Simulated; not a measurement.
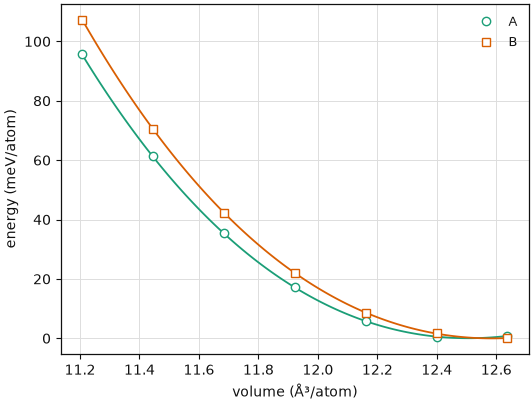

Plotted: energy against volume, with one curve for each functional, for SnO₂ (space group P4_2/mnm). The labels are replaced by letters. In alphabetical order the cases are: BLYP + D3(BJ); PBE.

Computed with an electronic-structure code: plane-wave DFT, no spin polarisation; energies at scaled volumes of the given cell, shape and fractions fixed, counted from the fit's minimum, third-order Birch-Murnaghan fit. All runs: no spin polarisation.

k mesh 6×6×8; occupations Fermi–Dirac; smearing width 0.05 eV.

Question: Which letter stands for which functional?

Answer: A: BLYP + D3(BJ); B: PBE.

Caveats: the functional was run on potentials made for another functional (BLYP + D3(BJ)); the atomic fractions, and in a volume scan the shape, are frozen while scaling, which makes layered, chain and framework solids too stiff.

Cost: 16 timed runs behind this (inputs of 6 atoms) took 3.1 s to 3 min of wall time each (median 23 s), on 2 threads of Arm Neoverse V1. The hosts were shared, and the program was a development build.
